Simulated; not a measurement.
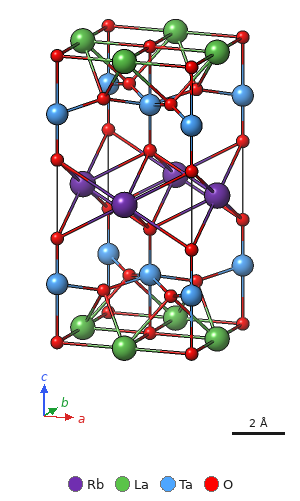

Starting frame of a dynamics run of a 22-atom cell of RbLaTa₂O₇ (set up in P4/mmm). A ball-and-stick model of the simulation cell, seen slightly off an axis. Bonds to atoms that aren't drawn are left out.

Method: DFT r2SCAN, scalar-relativistic, plane waves, PAW.

Input file:
```yaml
accuracy: low
crystal:
  lattice:
    - [-3.949498, -3.949498, 0.0]
    - [3.949498, -3.949498, 0.0]
    - [0.0, 0.0, 11.427603]
  atoms:
    - { symbol: Rb, position: [0.0, 0.5, 0.5] }
    - { symbol: La, position: [0.0, 0.5, 0.0] }
    - { symbol: Ta, position: [0.5, 0.5, 0.203683] }
    - { symbol: Ta, position: [0.5, 0.5, 0.796317] }
    - { symbol: O, position: [0.5, 0.5, 0.0] }
    - { symbol: O, position: [0.25, 0.25, 0.16559] }
    - { symbol: O, position: [0.25, 0.75, 0.16559] }
    - { symbol: O, position: [0.25, 0.25, 0.83441] }
    - { symbol: O, position: [0.25, 0.75, 0.83441] }
    - { symbol: O, position: [0.5, 0.5, 0.362983] }
    - { symbol: O, position: [0.5, 0.5, 0.637017] }
    - { symbol: Rb, position: [0.5, 0.0, 0.5] }
    - { symbol: La, position: [0.5, 0.0, 0.0] }
    - { symbol: Ta, position: [0.0, 0.0, 0.203683] }
    - { symbol: Ta, position: [0.0, 0.0, 0.796317] }
    - { symbol: O, position: [0.0, 0.0, 0.0] }
    - { symbol: O, position: [0.75, 0.75, 0.16559] }
    - { symbol: O, position: [0.75, 0.25, 0.16559] }
    - { symbol: O, position: [0.75, 0.75, 0.83441] }
    - { symbol: O, position: [0.75, 0.25, 0.83441] }
    - { symbol: O, position: [0.0, 0.0, 0.362983] }
    - { symbol: O, position: [0.0, 0.0, 0.637017] }
basis:
  ecutwfc: 500.0
kpoints:
  mp_grid: { grid: [2, 2, 1] }
hamiltonian:
  xc: r2scan
scf:
  occupations: { method: fermi_dirac, width: 0.05 }
  lower_state_search: "off"
md:
  timestep: 1
  n_steps: 190
  ensemble: nvt_langevin
  temperature: 1500.0
  initial_velocities: maxwell_boltzmann
  seed: 330319
  friction: 0.05
```

Launched with:
```bash
dft run input.yaml --threads 2 --pin off --max-ram 5120MiB --backend cpu --events-out ev --progress --plain --runs-dir out
```

What does the trajectory do?

Over the second half the temperature averages 1387 K (spread ±219 K). The potential energy in the second half lies on average 117 meV per atom above the first frame. In the second half of the run the atoms are, in the root-mean-square, this far from where they began (common drift taken out): Rb 0.38 Å, O 0.32 Å, Ta 0.18 Å, La 0.17 Å. The run lasts only 190 fs, too short to tell vibration from diffusion.

Along the run (each row but the first and the last is the mean over the interval that it begins):

```
time (fs)  potential energy (meV/atom)  T (K)
      0.0                          0.0   1432
     23.0                        100.2   1433
     46.0                        127.7   1271
     69.0                        110.9   1426
     92.0                        122.5   1593
    115.0                        130.1   1250
    138.0                        115.8   1372
    161.0                        113.0   1380
    184.0                         82.9   1284
```

The paths of the atoms:

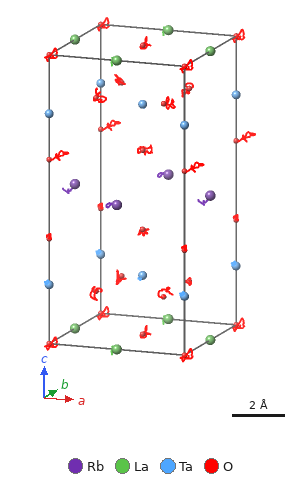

Limits of the set-up: the program's low-accuracy preset was used.

The run took 15 min on 2 threads of AMD EPYC 9R45 96-Core Processor (Zen 5), on a shared host, peak memory 1.5 GiB.
